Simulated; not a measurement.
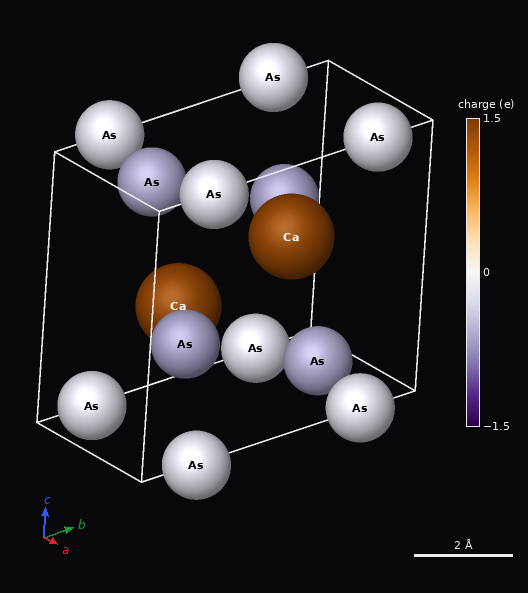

This spheres-only model is shown slightly off an axis. The simulation cell is drawn as a box. The atoms of this CaAs3 cell are coloured by their Bader charge.

All computed values are from the program, DFT, PAW plane waves, PBE. Settings: plane-wave cutoff 420 eV, the zone sampled with 3×4×3 points, Fermi-Dirac smearing of 0.1 eV, no spin polarisation.

Interpret the colouring.

Most positive: Ca; most negative: As. Charges: about Ca +1.4 e; As -0.6 to -0.2 e.

Provenance: a structure as deposited in the Crystallography Open Database, scaled to 103.2 % of the listed volume; not relaxed. It was the input of a calculation with the program.

At this level of theory the cell isn't at rest (force components up to 1.6 eV/Å), so its distances can differ from those at equilibrium, the more so the softer the solid.

Time and hardware: the run behind this (8 atoms in its input) needed 90 s on one thread (processor not recorded). The program was a development build.
